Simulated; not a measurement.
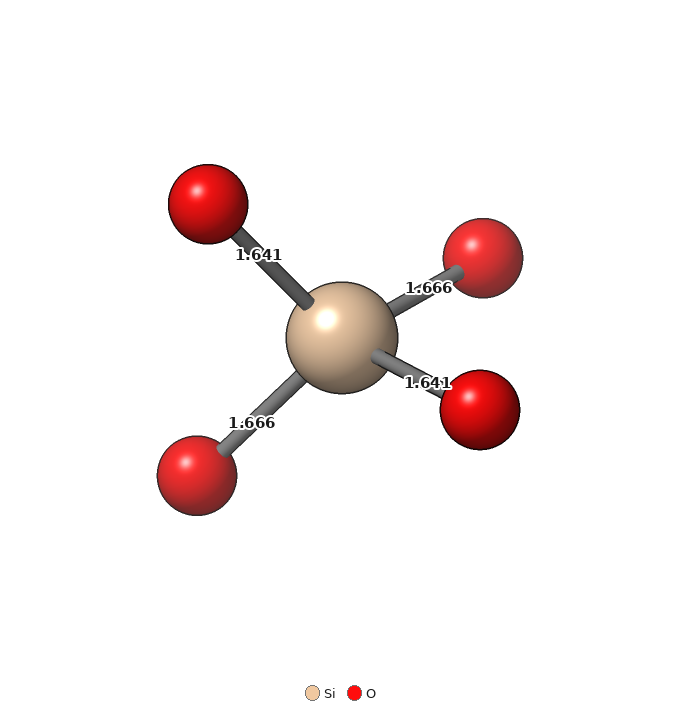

The surroundings of site Si2 (at 0.000, 0.250, 0.563) in SiO2 (I2_12_12_1, No. 24), with bond lengths in Å.

The cell is taken from the geometry relaxed with the program, DFT, PBE, plane waves, PAW.

```xyz
24
Lattice="4.2502 0.0000 0.0000 0.0000 4.6943 0.0000 0.0000 0.0000 15.4760" Properties=species:S:1:pos:R:3 pbc="T T T"
Si    2.1251    3.5208   12.5297
Si    2.1251    1.1736   10.6843
Si    0.0000    1.1736    8.7142
Si    0.0000    3.5208   14.4997
O     1.0099    0.3934    9.7465
O     3.2402    1.9538    9.7465
O     1.0099    4.3010   13.4675
O     3.2402    2.7405   13.4675
O     1.4588    2.3472   11.6070
O     2.7914    0.0000   11.6070
O     1.0625    2.6883    0.0000
O     3.1876    4.3532    0.0000
Si    0.0000    1.1736    4.7917
Si    0.0000    3.5208    2.9463
Si    2.1251    3.5208    0.9763
Si    2.1251    1.1736    6.7617
O     3.1350    2.7405    2.0085
O     1.1151    4.3010    2.0085
O     3.1350    1.9538    5.7295
O     1.1151    0.3934    5.7295
O     3.5839    0.0000    3.8690
O     0.6663    2.3472    3.8690
O     3.1876    0.3412    7.7380
O     1.0625    2.0060    7.7380
```

Bond valence s = exp((R0 − d)/b), R0 fitted to published crystal structures with b = 0.37 Å; R0 in Å: Si4+–O 1.620.

### Calculate the bond-valence sum of Si2 from the bonds drawn.

2 × 0.945 + 2 × 0.883 = 3.66 v.u., against a formal valence of 4: underbonded (bonds long for this ion) by 0.34.

### And over the whole structure?

| site | x, y, z | formal valence | bond-valence sum | difference |
| --- | --- | --- | --- | --- |
| Si1 | 0.500, 0.750, 0.810 | +4 | 3.83 | -0.17 |
| Si2 | 0.000, 0.250, 0.563 | +4 | 3.73 | -0.27 |
| O1 | 0.238, 0.084, 0.630 | −2 | 1.90 | -0.10 |
| O2 | 0.343, 0.500, 0.750 | −2 | 1.95 | -0.05 |
| O3 | 0.250, 0.573, 0.000 | −2 | 1.81 | -0.19 |

These sums include all anions within 5 Å. The global instability index (root mean square of the differences over all atoms) is 0.17 v.u.: moderate strain, common in real structures. Cells relaxed with PBE tend to have slightly long bonds, which would lower such sums; a cell held at other lengths needn't follow.

Run time: the PBE relaxation behind this (12 atoms in its input) needed 3.2 min of wall time on one NVIDIA H100 GPU, with 2 threads of AMD EPYC 7R13 (Zen 3). The host was shared with other jobs. The program was a development build.
